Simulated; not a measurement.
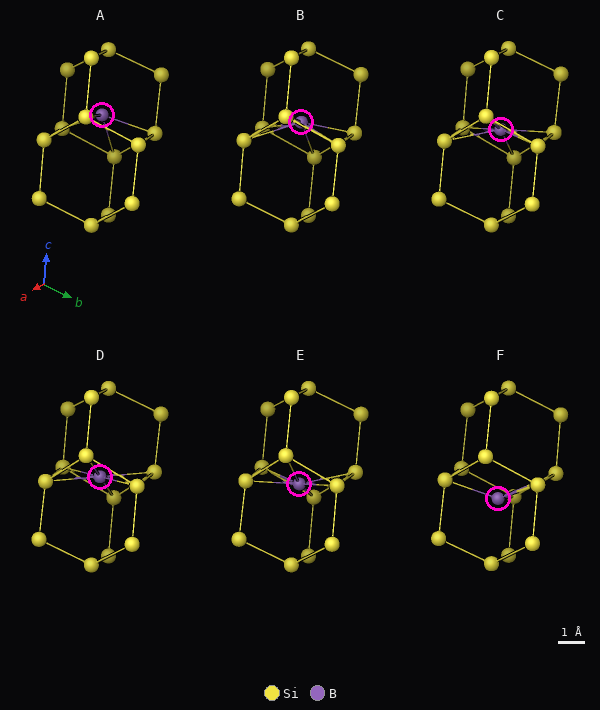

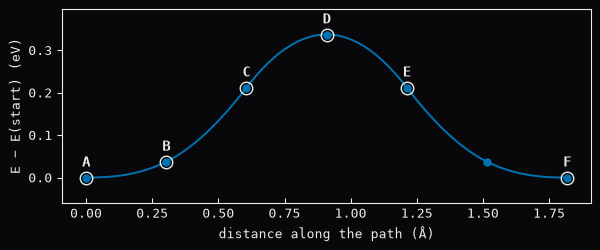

NEB run on a defect cell of composition Si$_{32}$B (cell charge +1) (33 atoms in the cell). Images are numbered from 0 (start) to 6 (end). Frames A to F are images 0, 1, 2, 3, 4, 6. Style: ball-and-stick. Shown: the atoms within 3.9 Å of the middle of the path, slightly off an axis. The moving atom is ringed, with any periodic copies. Bonds to atoms that aren't drawn are left out.

The calculation used an electronic-structure code, DFT PBE, scalar-relativistic, plane waves, PAW. Set-up: plane-wave cutoff 420 eV; k-point mesh 2 × 2 × 2; Gaussian smearing 0.02 eV; 5 movable images; climbing image.

What happens along the path, and what is the barrier?

The barrier is about 0.34 eV in both directions, with image 3 at the top; the ends have the same energy. The B atom travels furthest, 1.76 Å from end to end, along −c, on a straight line. At the highest image its nearest neighbour (Si) is 2.24 Å away, against 2.26 Å at the start, and the surrounding atoms stand up to 0.07 Å off the mean of their end positions. The band converged in 4 iterations, with a climbing image at the top.

Limits of the set-up: the cell is charged, on a uniform background, and energies carry no finite-size correction.

Cost: 3.5 min on 4 threads of Arm Neoverse V2, on a shared host, peak memory 2.8 GiB.
